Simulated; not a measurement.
System: antifluorite-type K₂S, space group Fm-3m (No. 225), 3 atoms in the primitive cell, relaxed with r2SCAN; cubic a = 7.405 Å. Starting point: PBE, built-in PAW set, no spin polarisation, no spin-orbit coupling, 4×4×4 k mesh, 420 eV cutoff, fixed occupations. Many-body step: G0W0 with empty bands 164, screening cutoff 80 eV and frequency treatment contour deformation.

In PBE the smallest gap over these k points is 2.38 eV, with direct gaps of 2.58 eV at Γ, 3.51 eV at X and 3.74 eV at W.

What does G0W0 give?

Over the k points that were corrected, the smallest gap goes from 2.38 eV in PBE (X to Γ) to 3.78 eV in G0W0 (X to Γ), a change of +1.40 eV (+59 %). Counted from the valence top, the lowest empty level moves by +1.40 eV at Γ, +1.51 eV at X and +1.55 eV at W; over the 8 points that were corrected the shifts run from +1.40 to +1.58 eV: a spread of 0.18 eV on a mean of 1.52 eV, so one scissor shift describes this level well. The quasiparticle weight (renormalisation factor) lies between 0.74 and 0.82 for the top filled and first empty levels.

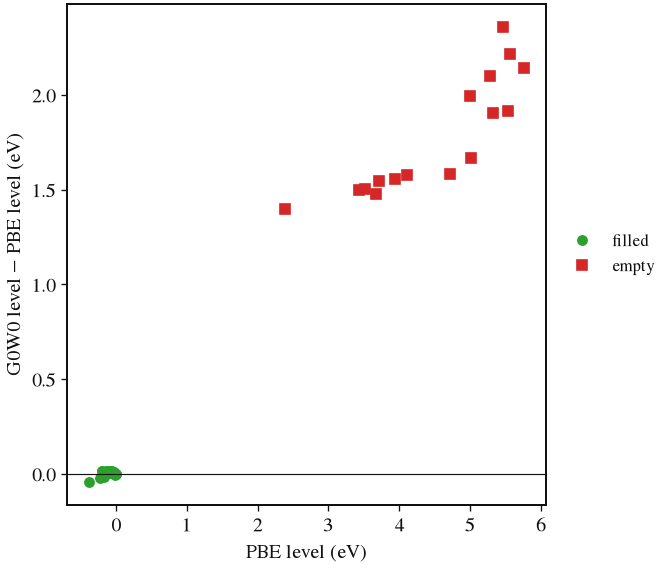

Change of each level from PBE to G0W0 against its PBE energy, both sets counted from their own valence top.

| k point | PBE direct gap (eV) | G0W0 direct gap (eV) |
| --- | --- | --- |
| Γ | 2.58 | 3.96 |
| X | 3.51 | 5.02 |
| W | 3.74 | 5.29 |

The k mesh is thin for GW. Bands, cutoffs and mesh are finite, so these values aren't at the basis limit.

The run behind this (3 atoms in its input) needed 7.3 s of wall time on 4 threads of Intel Xeon Platinum 8488C (Sapphire Rapids), with a peak memory of 0.59 GiB. Launch command: `dft run input.yaml --threads 4 --pin off --max-ram 5529MiB --backend cpu --events-out ev --progress --plain --runs-dir out`. The host was shared with other jobs. The program was a development build.
